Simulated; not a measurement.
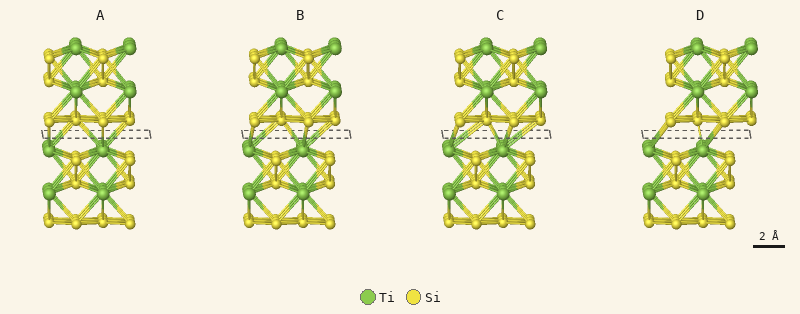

Frames of a one-coordinate scan of a crystal of TiSi2 (Cmcm). A ball-and-stick model of the layers on both sides of the dashed plane, seen from the side, nearly along that plane.

Level of theory: DFT PBEsol, scalar-relativistic, plane waves, PAW. Set-up: plane-wave cutoff 420 eV; k-point mesh 13 × 13 × 4; occupations gaussian; smearing width 0.15 eV; no spin polarisation. Energies (free energies at the smearing named) are counted from the relaxed crystal.

Q: Which coordinate changes from frame to frame?

A: The crystal above a cut along the (0 −1 0) plane of the conventional cell (between a plane of Ti below and one of Si above, 1.96 Å apart) is slid rigidly by fractions of an in-plane lattice vector 3.52 Å long (a generalised stacking fault). In the frames the slip is 0.00 (A), 0.10 (B), 0.20 (C), 0.40 (D). One cut stands in each cell, which starts 13.3 Å high; nothing is relaxed, and the dashed outline marks the cut. Their energies are 0 mJ/m², 312 mJ/m², 1213 mJ/m², 4054 mJ/m².

Time and hardware: 4 of the runs behind this (PBEsol single point; inputs of 12 atoms) needed 32 to 91 s of wall time each, on 2 threads of Arm Neoverse V2. Launch command: `dft run input.yaml --threads 2 --pin off --max-ram 5120MiB --backend cpu --events-out ev --progress --plain --runs-dir out`. The hosts were shared, and the program was a development build.
